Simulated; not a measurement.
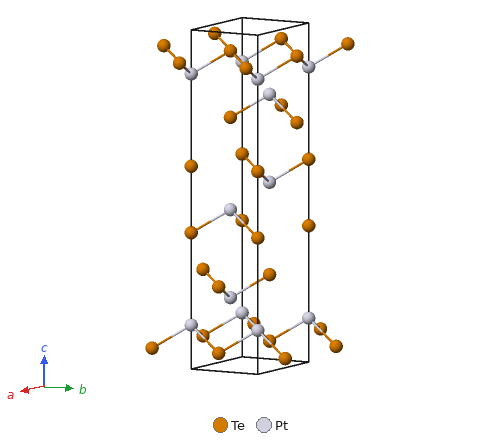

TePt, space group R-3m:H (No. 166), a = 3.963 Å, b = 3.963 Å, c = 19.983 Å, α = 90.00°, β = 90.00°, γ = 120.00°

| site | Wyckoff | x | y | z |
| --- | --- | --- | --- | --- |
| Te | 6c | 0.6667 | 0.3333 | 0.9313 |
| Pt | 6c | 0.0000 | 0.0000 | 0.8703 |

Origin: a calculation's input that goes back to an entry of the Crystallography Open Database (an earlier step may have relaxed or displaced it).

Q: Compute the Voronoi cell of each site (no radii): faces and volume.

A:
| site | faces above 1 % of the sphere | volume (Å³) | solid angle by neighbour (%) |
| --- | --- | --- | --- |
| Te | 16 | 26.40 | Pt 59 Te 41 |
| Pt | 9 | 18.90 | Te 59 Pt 41 |

Weighted by multiplicity the volumes add up to the cell volume, 271.8 Å³.

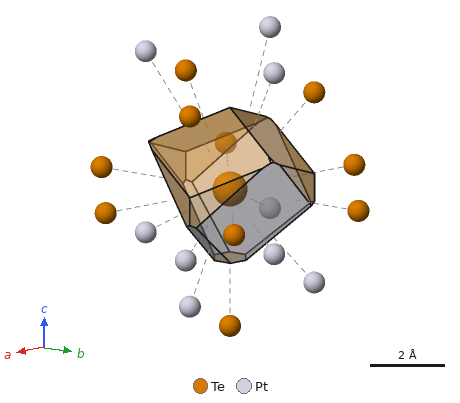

The computed Voronoi cell of Te, with the neighbours that bound it.

Cost: the calculation behind this (4 atoms in its input) took 8.4 min of wall time on one thread (processor not recorded). The program was a development build.
